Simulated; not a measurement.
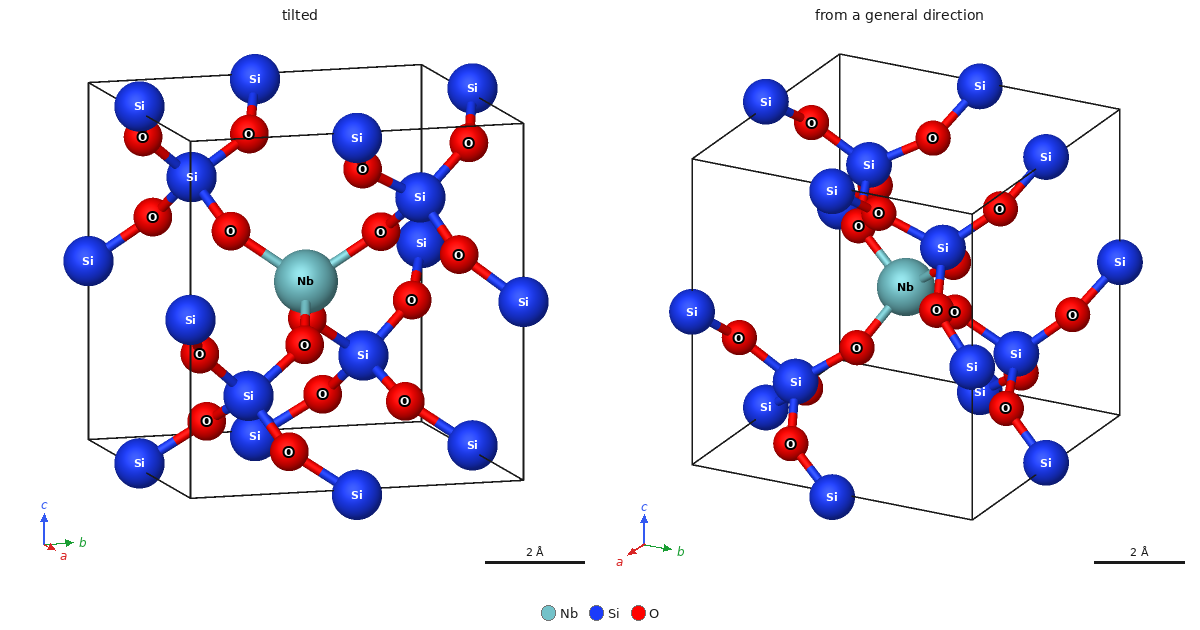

Structure drawing (ball-and-stick), viewed slightly off an axis and from a general direction. The edges of the supercell are marked. The host is SiO2, in a cell of 24 sites, and the cell carries a charge of +1.

> What defect is present?

Niobium on a silicon site (a substitutional impurity). It is bonded to four O in a tetrahedral arrangement at about 1.8 Å.

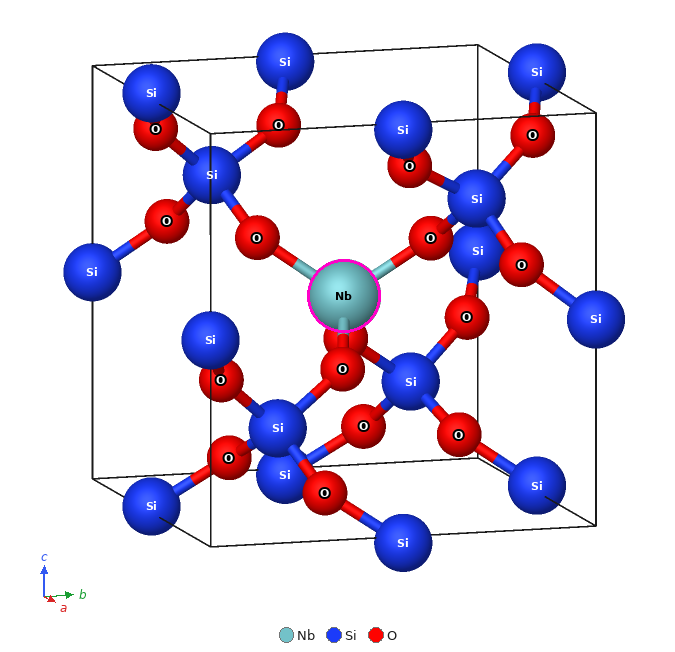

The same cell with a ring at the defect's site.

The atoms were relaxed in the host's cell with DFT PBEsol, scalar-relativistic, plane waves, PAW.

Time and hardware: the PBEsol relaxation behind this needed 6.2 s of wall time on 8 threads of Arm Neoverse V2. Shared machine; development build.
